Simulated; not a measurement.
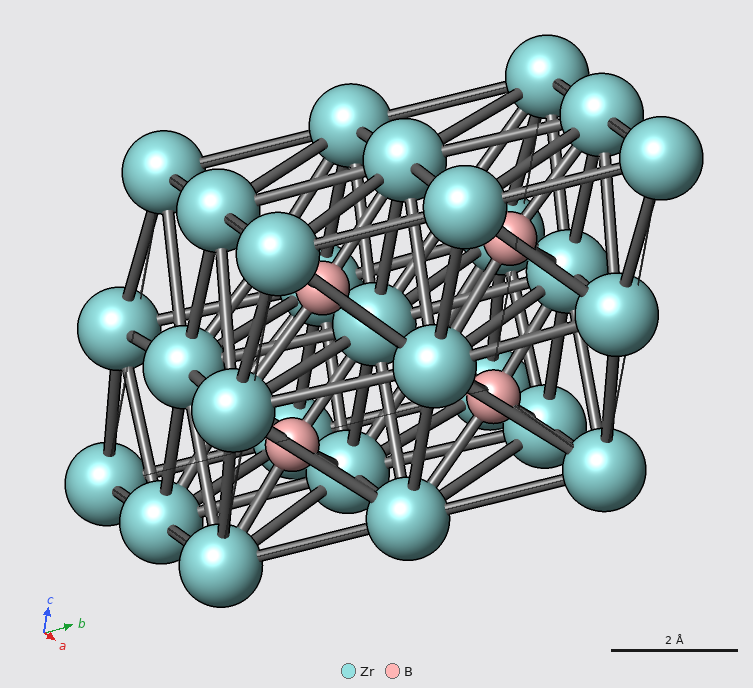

Structure drawing (ball-and-stick), viewed slightly off an axis. Atoms at the boundary of the unit cell (the box) are drawn once for each face, edge or corner they touch. Cell: a = 6.620 Å, b = 6.620 Å, c = 6.620 Å, α = 60.00°, β = 60.00°, γ = 60.00°.

What structure is drawn here?

- It has the composition ZrB.
- All rotations and mirrors are lost; the group is P1.
- It is a distorted form of a face-centred cubic structure, space group Fm-3m (No. 225) within 0.45 Å: rock salt (NaCl type).
- In the cell are 8 Zr, 8 B, which makes 8 formula units.

The initial geometry was a structure as deposited in the Crystallography Open Database. The cell is a frame of a molecular-dynamics run on it. An electronic-structure calculation with the program was run on it.

At this level of theory the cell isn't at rest (force components up to 1.7 eV/Å), so its distances can differ from those at equilibrium, the more so the softer the solid.
